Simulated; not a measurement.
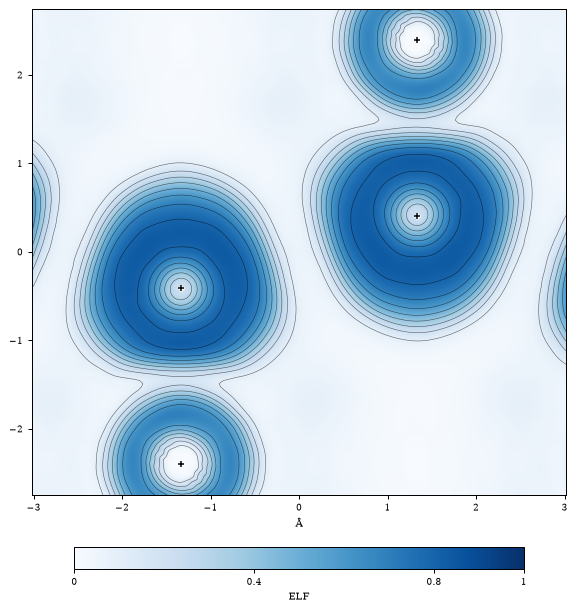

The ELF on a plane through atoms (crosses mark nuclei in the plane).

Theory: DFT r2SCAN, scalar-relativistic, plane waves, PAW.

Candidates:
A. TaRu, a = 3.19 Å, b = 3.19 Å, c = 3.19 Å, α = 90.00°, β = 90.00°, γ = 90.00°. Space group P4mm; changed on purpose from its base cell (atom 2 (Ru) moved by (-0.225, +0.000) A along y and z); not relaxed (largest force 1.0 eV/Å); computed pressure about −4 GPa in this cell; computed without spin polarisation.
B. ZrTiO₄, a = 5.51 Å, b = 5.51 Å, c = 5.78 Å, α = 90.00°, β = 118.45°, γ = 90.00°. Space group I-4m2; a cell that goes back to a database of computed crystals (as listed there, or changed since), not necessarily the ambient phase; computed without spin polarisation.
C. TiO₂, a = 5.34 Å, b = 5.34 Å, c = 5.49 Å, α = 90.00°, β = 119.14°, γ = 90.00°. Space group I4₁/amd; a cell that goes back to a database of computed crystals (as listed there, or changed since), not necessarily the ambient phase; computed without spin polarisation.

### Which system is this?

Candidate C: TiO₂ on the (010) plane of the calculation cell, which holds Ti and O. Ti–O (1.99 Å): the ELF peaks at about 0.85 in the valence shell of O, 0.6 Å from its nucleus, and is about 0.20 at the midpoint (no shared electron pair shows on this line).

Wall times: r2SCAN single point (2 atoms), 33 s on one thread; r2SCAN cell relaxation (2 runs, 12 atoms), 29 s to 2.5 min each on 2 threads. They ran on Intel Xeon Platinum 8488C (Sapphire Rapids). Each time covers all that its run computed. The hosts were shared with other jobs. The program was a development build.
